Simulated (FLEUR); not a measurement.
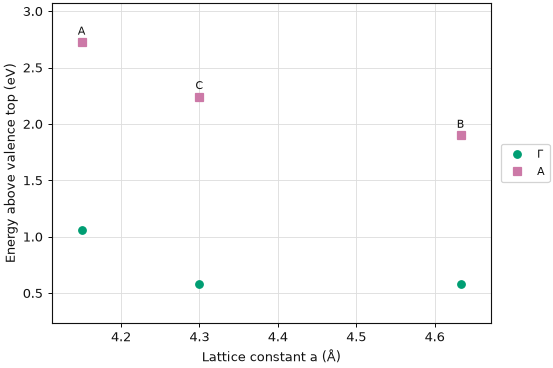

Lowest conduction level at each named k point, counted from the valence-band top at Γ, for three wurtzite crystals against the lattice constant, each in its database cell. All by FLEUR with PBEsol, without spin-orbit coupling, no moments; potentials: all-electron.

Which letter is which compound? They are CdS, CdTe and CdSe.

Answer. A is CdS; B is CdTe; C is CdSe.

How does the value at Γ change from S to Te?

Answer. CdS 1.06, CdSe 0.58 and CdTe 0.58 eV: it falls by 0.47 eV overall, and CdSe and CdTe lie too close to rank.

With the valence top at Γ, which of these have their lowest conduction level there too?

Answer. CdS, CdSe and CdTe (direct among these points).

| compound | a (Å) | k mesh | Γ (eV) | A (eV) |
| --- | --- | --- | --- | --- |
| CdS | 4.150 | 7×7×4 | 1.06 | 2.73 |
| CdSe | 4.300 | 7×7×4 | 0.58 | 2.24 |
| CdTe | 4.633 | 7×7×4 | 0.58 | 1.90 |

LDA, GGA and most meta-GGA functionals understate gaps. Spin-orbit coupling is left out, which matters for Te and Se. The usual form of CdTe is zincblende. The cells aren't all at rest for this functional, so they lie at different pressures.

Time and hardware: 3 timed runs behind this (PBEsol single point; inputs of 4 atoms) took 6 to 12 min of wall time each, on 4 MPI ranks of various AMD EPYC and Intel Xeon processors. Launch command: `inpgen -f crystal.txt -profile fastHighL; mpirun -n 4 fleur_MPI -pe_per_kpt 1`. The hosts were shared, so the times are rough.
